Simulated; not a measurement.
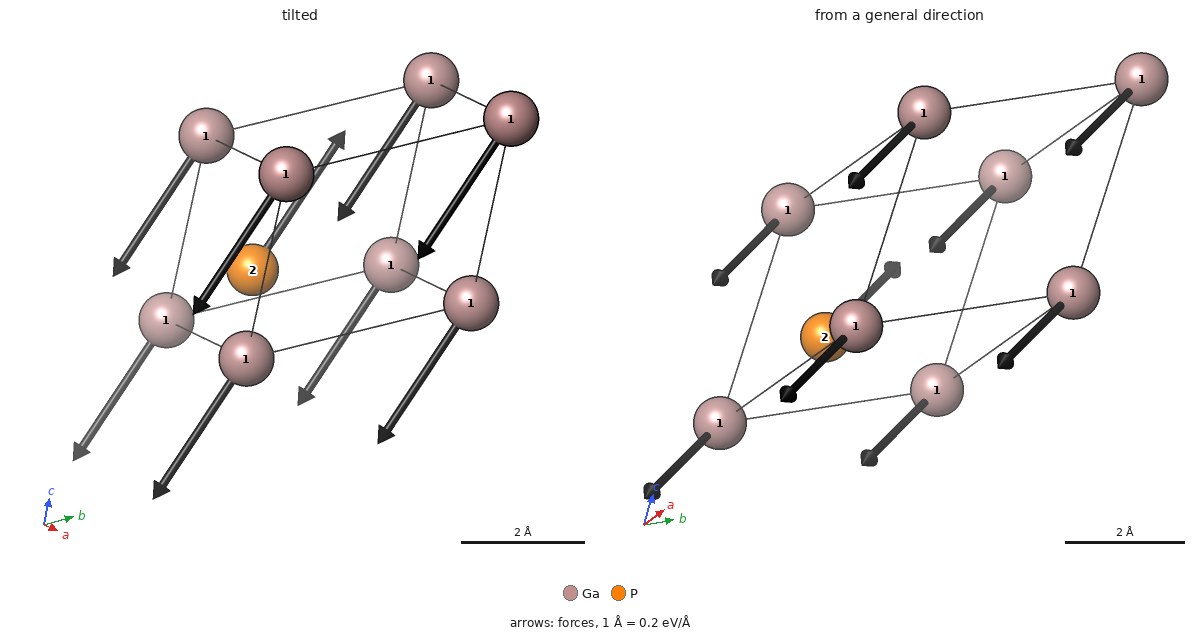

The crystal in a spheres-only representation, seen slightly off an axis and from a general direction. The cell (the run's own, in a reduced setting) is drawn as a box. The arrows are the computed forces on the atoms.

System: GaP. The calculation: DFT r2SCAN, scalar-relativistic, plane waves, PAW, with a 500 eV plane-wave basis, k-points about 0.25 Å⁻¹ apart, Gaussian smearing of 0.05 eV, no spin polarisation.

Question: Could this be the end point of a relaxation?

Answer: No. The atoms still feel forces of up to about 0.47 eV/Å, far above a usual threshold of 0.01 to 0.03 eV/Å.

Question: Find the atom with the largest force.

Answer: Ga1 and P2, about 0.47 eV/Å.

The structure was taken from a structure as deposited in the Crystallography Open Database. The cell was then strained or its atoms displaced on purpose. It was the input of a calculation with the program.

Time and hardware: the r2SCAN single point behind this (2 atoms in its input) took 21 s of wall time on one thread of Intel Xeon at 2.5 GHz (Skylake/Cascade Lake), with a peak memory of 0.51 GiB. The host was shared, and the program was a development build.
